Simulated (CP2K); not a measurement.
System: MgBr₂, space group P-3m1 (No. 164).

The given structure:
```yaml
crystal:
  lattice:
    - [3.81000, 0.00000, 0.00000]
    - [-1.90500, 3.29956, 0.00000]
    - [0.00000, 0.00000, 6.26000]
  atoms:
    - { symbol: Br, position: [0.66667, 0.33333, 0.75000] }
    - { symbol: Br, position: [0.33333, 0.66667, 0.25000] }
    - { symbol: Mg, position: [0.00000, 0.00000, 0.00000] }
```

How it was computed, with CP2K 2026.2: DFT in Gaussian orbitals with a plane-wave density, no spin polarisation; energies at scaled volumes of the given cell, shape and fractions fixed, counted from the fit's minimum, third-order Birch-Murnaghan fit. Level: PBE.

| setting | value |
| --- | --- |
| k mesh | 8×8×5 |
| occupations | Fermi–Dirac |
| smearing width | 0.05 eV |
| potentials | GTH PBE with UZH TZVP basis |
| density cutoff | 19050 eV |
| program settings | ngrids 4, basis sets Br TZVP-MOLOPT-PBE-GTH-q7, basis sets Mg TZVP-MOLOPT-PBE-GTH-q10, cutoff ry 1400 Ry, rel cutoff ry 60 Ry |

Predict the energy and pressure against volume. The volume takes the values 24.66, 25.18, 25.71, 26.23, 26.76, 27.28, 27.81 Å³/atom.

A third-order Birch–Murnaghan fit gives V0 = 27.36 Å³/atom, B0 = 35.9 GPa and B′ = 4.4. The energy is 36.00 meV/atom at volume 24.66 Å³/atom and 0.80 meV/atom at 27.81 Å³/atom; the lowest computed point is at volume 27.28 Å³/atom (0.02 meV/atom), in a single well. The pressure falls from 4.69 GPa at volume 24.66 Å³/atom to −0.56 GPa at 27.81 Å³/atom, and changes sign near 27.36 Å³/atom.

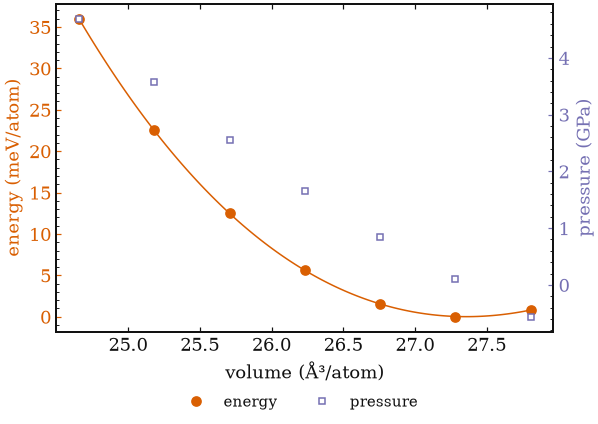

Caveats: the atomic fractions, and in a volume scan the shape, are frozen while scaling, which makes layered, chain and framework solids too stiff.

Run time: the PBE equation of state behind this (3 atoms in its input) took 2.6 min on one thread of Arm Neoverse V2. The host was shared with other jobs.
